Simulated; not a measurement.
System: SnO₂, space group P4_2/mnm (No. 136).

Structure:
```yaml
crystal:
  lattice:
    - [4.82770, 0.00000, 0.00000]
    - [0.00000, 4.82770, 0.00000]
    - [0.00000, 0.00000, 3.23799]
  atoms:
    - { symbol: Sn, position: [0.00000, 0.00000, 0.00000] }
    - { symbol: Sn, position: [0.50000, 0.50000, 0.50000] }
    - { symbol: O, position: [0.30661, 0.30661, 0.00000] }
    - { symbol: O, position: [0.19339, 0.80661, 0.50000] }
    - { symbol: O, position: [0.69339, 0.69339, 0.00000] }
    - { symbol: O, position: [0.80661, 0.19339, 0.50000] }
```

Method: all atoms of one element of a crystal moved along a line, all else fixed, by plane-wave density functional theory with PAW datasets, free energies less that of the undisturbed cell, pressure positive in compression; scalar-relativistic. Level: PBE, no spin polarisation.

wave cutoff 420 eV; k mesh 6×6×8; occupations Gaussian; smearing width 0.05 eV; k shift (0, 0, 0) (mesh steps); start relaxed; moved element O; direction (0.7071, 0.7071, 0) (Cartesian unit vector).

The points at displacement −0.375, −0.125, 0.25 and 0.5 follow from computed ones by symmetry.

What does the calculation give for the energy change, force along the direction (sum over moved atoms), pressure and gap on the k mesh against displacement? The displacement takes the values −0.5000, −0.3750, −0.2500, −0.1250, 0.0000, 0.0625, 0.1250, 0.1875, 0.2500, 0.3125, 0.3750, 0.4375, 0.5000 Å.

The energy rises on both sides of the starting structure, which is therefore the lowest of these points. The energy change is 4.67 eV/cell at displacement −0.5000 Å and 4.67 eV/cell at 0.5000 Å; the lowest computed point is at displacement 0.0000 Å (0.00 eV/cell), and no other minimum shows. The force along the direction (sum over moved atoms) falls from 26.0 eV/Å at displacement −0.5000 Å to −26.0 eV/Å at 0.5000 Å, and changes sign near 0.00 Å. The pressure goes from 29.1 GPa at displacement −0.5000 Å to 29.1 GPa at 0.5000 Å, not monotonically, with a low of 0.0 GPa at 0.0000 Å. The gap on the k mesh stays open and runs from 1.075 eV at displacement −0.5000 Å to 1.075 eV at 0.5000 Å, with its least value, 0.681 eV, at 0.0000 Å.

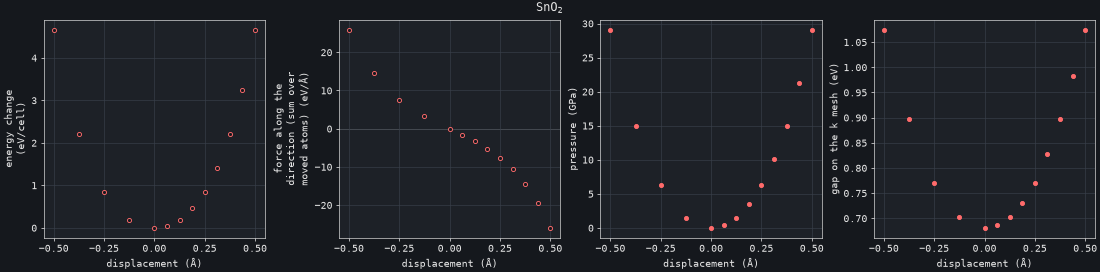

Cost: 9 of the runs behind this (PBE single point; inputs of 6 atoms) took 9.7 to 29 s of wall time each (median 17 s), on one thread of Arm Neoverse V1. Launch command: `dft run input.yaml --threads 1 --pin off --max-ram 2560MiB --backend cpu --events-out ev --progress --plain --runs-dir out`. The hosts were shared, so the times are rough. The program was a development build.
